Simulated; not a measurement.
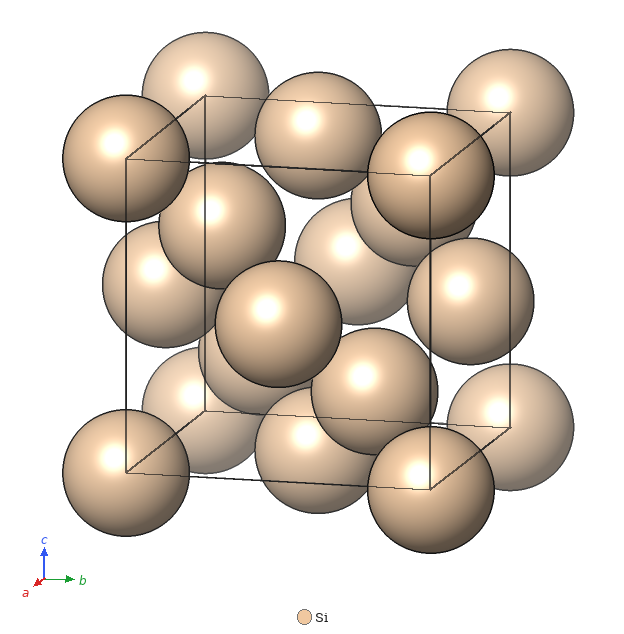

Space-filling drawing of the structure, looking slightly off an axis. The parallelepiped is the conventional unit cell.

Lattice: a = 5.360 Å, b = 5.470 Å, c = 5.579 Å, α = 90.00°, β = 90.00°, γ = 90.00°.

How many atoms are there in one cell?

Answer. 8 (silicon), counting shared atoms by their share.

State the lattice type.

Answer. Face-centred orthorhombic.

Determine the space group.

Answer. Fddd (No. 70), with Si on 8a.

Starting structure: a measured structure from the Crystallography Open Database. The cell was then strained or its atoms displaced on purpose. It was the input of a calculation with the program.

Run time: the PBE single point behind this (2 atoms in its input) took 1.6 s on one thread of Arm Neoverse V2, with a peak memory of 0.3 GiB. The host was shared, and the program was a development build.
